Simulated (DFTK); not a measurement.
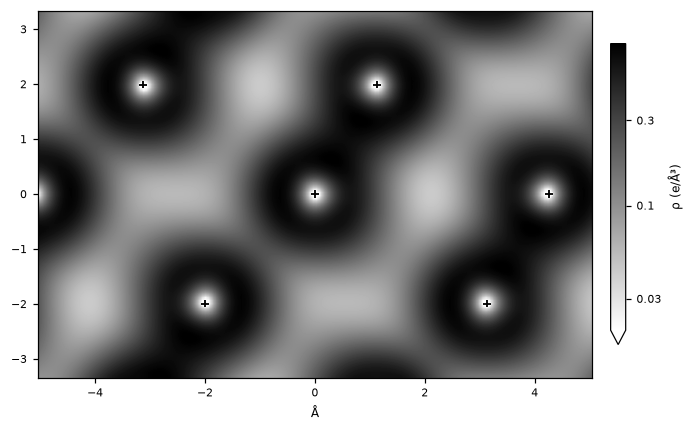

The valence electron density on a plane through atoms (crosses mark nuclei in the plane).

Theory: Kohn-Sham DFT of a periodic cell, PBE, dojo.nc.sr.PBE.v0_4_1.standard.upf (DFTK).

Candidates:
A. P, a = 3.45 Å, b = 3.45 Å, c = 9.39 Å, α = 90.00°, β = 90.00°, γ = 120.00°. Space group R-3m; a cell that goes back to a database of computed crystals (as listed there, or changed since), not necessarily the ambient phase.
B. Au, a = 3.31 Å, b = 3.31 Å, c = 3.31 Å, α = 90.00°, β = 90.00°, γ = 90.00°. Space group Im-3m; a cell that goes back to a database of computed crystals (as listed there, or changed since), not necessarily the ambient phase.
C. Ir, a = 3.83 Å, b = 3.83 Å, c = 3.83 Å, α = 90.00°, β = 90.00°, γ = 90.00°. Space group Fm-3m; computed pressure about 10 GPa in this cell.

Which system is this?

Answer. Candidate A: P on the (110) plane of the conventional cell, which holds P. P–P (2.29 Å): the density is about 0.68 e/Å³ at the midpoint.

Cost: 3 timed runs behind this (PBE single point) took 61 to 99 s of wall time each, on one thread of various AMD EPYC and Intel Xeon processors. Launch command: `julia --threads=1 run.jl`. The hosts were shared with other jobs.
